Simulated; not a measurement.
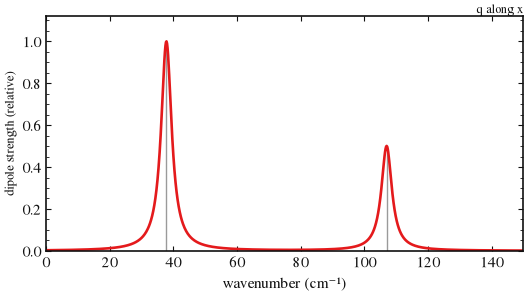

Plotted: polar optical modes, transverse and longitudinal, approaching the zone centre along x. Lines are broadened by Lorentzians of 4 cm⁻¹ full width; the spectrum is scaled to its strongest line.

Computed with an electronic-structure code: optical phonons of an insulator on the approach to the zone centre along x, y and z with the field of polar modes, imaginary frequencies are negative; plane waves with PAW datasets. Level: PBE with D3(BJ), no spin polarisation.

Q: For which of these solids was it computed?
A. TlI, Pm-3m (No. 221), 36.1 Å³/atom
B. Na₂S, Fm-3m (No. 225), 22.3 Å³/atom
C. TlBr, Pm-3m (No. 221), 31.5 Å³/atom

A: C, TlBr: strongest line at 37.8, highest clear line at 107.0 cm⁻¹. The others give: TlI, strongest line at 37.1, highest clear line at 86.3 cm⁻¹; Na₂S, strongest line at 220.2, highest clear line at 298.4 cm⁻¹.

For TlBr, limits of the calculation: response not fully shown to be converged on the k mesh.

For TlI, limits of the calculation: response not fully shown to be converged on the k mesh.

Run times: 3 timed runs behind this (PBE+D3(BJ) phonon) took 76 to 79 s of wall time each, on one thread of Arm Neoverse N1 (where recorded). Some hosts were shared, so the times are rough. The program was a development build.
